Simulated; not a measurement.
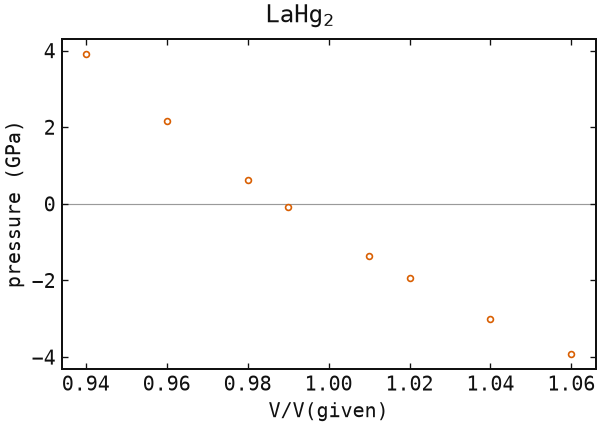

Plotted: pressure against V/V(given) for LaHg₂, space group P-3m1 (No. 164).

The given structure:
```xyz
3
Lattice="4.9600 0.0000 0.0000 -2.4800 4.2955 0.0000 0.0000 0.0000 3.6500" Properties=species:S:1:pos:R:3 pbc="T T T"
La    0.0000    0.0000    0.0000
Hg    0.0000    2.8637    1.6425
Hg    2.4800    1.4318    2.0075
```

Method: periodic Kohn-Sham DFT of a crystal at fixed atoms, scaled to the stated factor times the given cell; pressure positive in compression. Level: PBEsol, no spin-orbit coupling.

```
       setting             value
        method  all-electron PAW
    relativity            scalar
        k mesh          10×10×11
   occupations       Fermi–Dirac
smearing width           0.03 eV
       nucleus          Gaussian
```

V(given) is 25.92 Å³/atom.

From this curve and the settings, what does the calculation give for the largest field gradient Vzz at the same points?

The largest field gradient Vzz falls from 26.016 1e21 V/m² at V/V(given) 0.94 to 22.450 1e21 V/m² at 1.06.

```csv
V/V(given),largest field gradient Vzz (1e21 V/m²)
0.94,26.016
0.96,25.331
0.98,24.681
0.99,24.370
1.01,23.779
1.02,23.498
1.04,22.961
1.06,22.450
```

Note: field gradient without spin-orbit coupling on heavy atoms; no gap: field gradients move with the k mesh; no spin-orbit coupling on heavy atoms; the atomic fractions, and in a volume scan the shape, are frozen while scaling, which makes layered, chain and framework solids too stiff.

Cost: 8 timed runs behind this (inputs of 3 atoms) took 32 to 51 s of wall time each (median 39 s), on one thread of Intel Xeon Platinum 8259CL (Skylake/Cascade Lake) or Intel Xeon Platinum 8488C (Sapphire Rapids). Launch command: `dft run input.yaml --threads 1 --pin off --max-ram 4096MiB --backend cpu --events-out ev --progress --plain --runs-dir out`. The hosts were shared with other jobs. The program was a development build.
